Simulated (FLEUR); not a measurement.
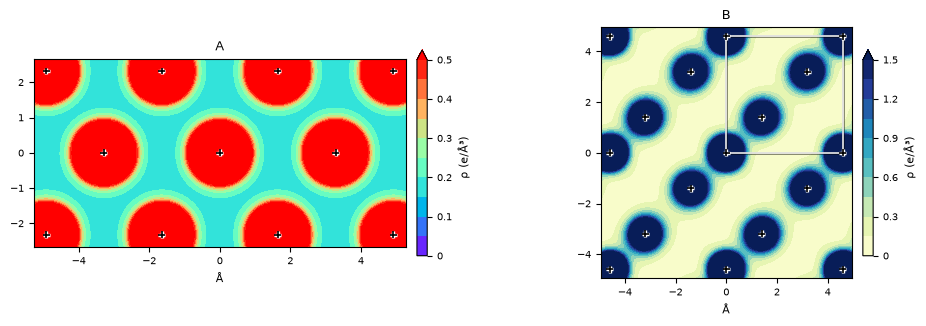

The electron density of 2 systems, each on a plane through atoms (crosses mark nuclei in the plane).

All numbers below come from Kohn-Sham DFT of a periodic cell, WC, all-electron (FLEUR).

System 1: Ti, the (101̄) plane of the conventional cell. Space group Im-3m.

```yaml
crystal:
  lattice:
    - [3.28200, 0.00000, 0.00000]
    - [0.00000, 3.28200, 0.00000]
    - [0.00000, 0.00000, 3.28200]
  atoms:
    - { symbol: Ti, position: [0.00000, 0.00000, 0.00000] }
    - { symbol: Ti, position: [0.50000, 0.50000, 0.50000] }
```

System 2: TiO$_{2}$, the (001) plane of the conventional cell. Space group P4₂/mnm; a cell that goes back to a database of computed crystals (as listed there, or changed since), not necessarily the ambient phase.

> Match each panel to its system.

Panel A is system 1, Ti: the plane holds Ti. Ti–Ti (2.84 Å): ρ at the midpoint is about 0.19 e/Å³. Panel B is system 2, TiO$_{2}$: the plane holds Ti and O. Ti–O (1.98 Å): the density is about 0.66 e/Å³ at the midpoint.

Cost: of two timed runs behind this (WC band structure), the shorter needed 9.2 s of wall time and the longer 7.7 min, on one thread of Arm Neoverse V1 or Arm Neoverse V2. Launch command: `inpgen -f crystal.txt -profile fastHighL; fleur_MPI; fleur_MPI (bands)`. The hosts were shared with other jobs.
